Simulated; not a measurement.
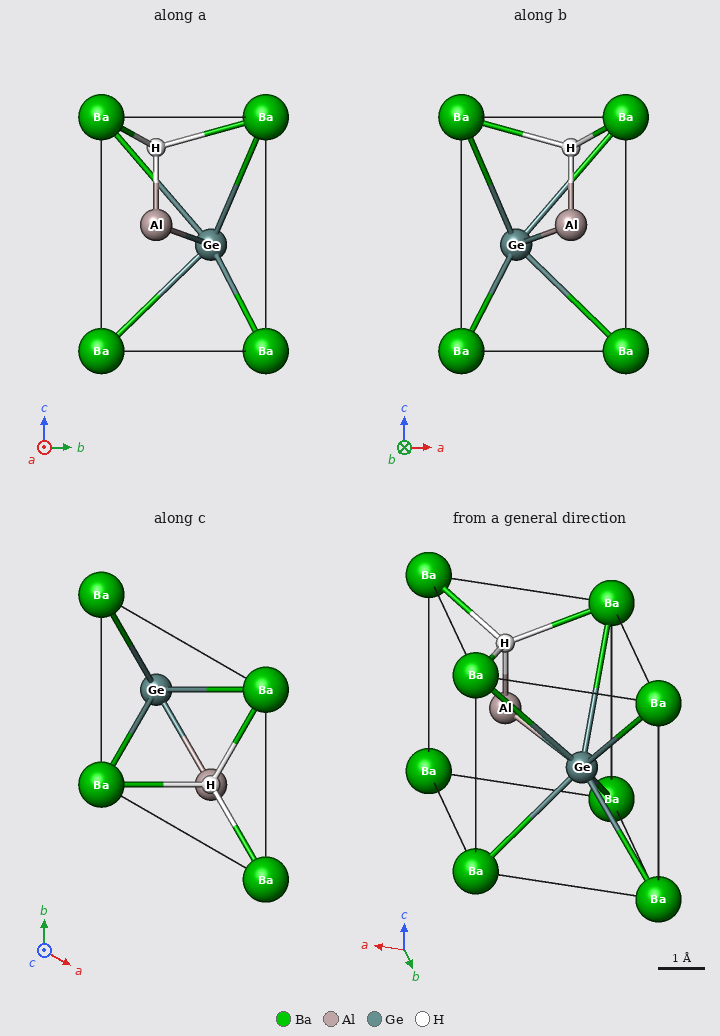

Shown here is a ball-and-stick view of the crystal, taken along the a axis, along the b axis, along the c axis and from a general direction. One conventional unit cell is framed, with atoms on its boundary repeated.

The cell is given by a = 4.13 Å, b = 4.13 Å, c = 5.09 Å, α = 90.00°, β = 90.00°, γ = 120.00°.

Q: Which compound is drawn?

A: BaAlGeH. The cell holds 1 Ba, 1 Al, 1 Ge, 1 H, counting shared atoms by their share.

Q: What is the Hermann-Mauguin symbol of the space group?

A: P3m1 (No. 156), with Ba on 1a, Al on 1c, Ge on 1b and H on 1c.

Q: What does the coordination shell of H look like?

A: Three Ba and one Al in a distorted tetrahedral arrangement (about 2.5 Å to Ba, 1.7 Å to Al).

Q: Is the bonded network molecular, chain-like, layered or three-dimensional?

A: With all bonds counted the structure is a three-dimensional framework. Leaving out the bonds to Ba, what remains is AlGeH layers parallel to (001).

Starting structure: a measured structure from the Crystallography Open Database. The cell was then strained or its atoms displaced on purpose. It was run through an electronic-structure code as a DFT input.

At this level of theory the cell isn't at rest (compressed, at 8 GPa), so its distances can differ from those at equilibrium, the more so the softer the solid.

Timing: the PBEsol single point behind this (4 atoms in its input) took 7.2 s of wall time on one thread (processor not recorded). Command: `dft run input.yaml --threads 1 --pin off --max-ram 1228MiB --backend cpu --events-out ev --progress --plain --runs-dir out`. The program was a development build.
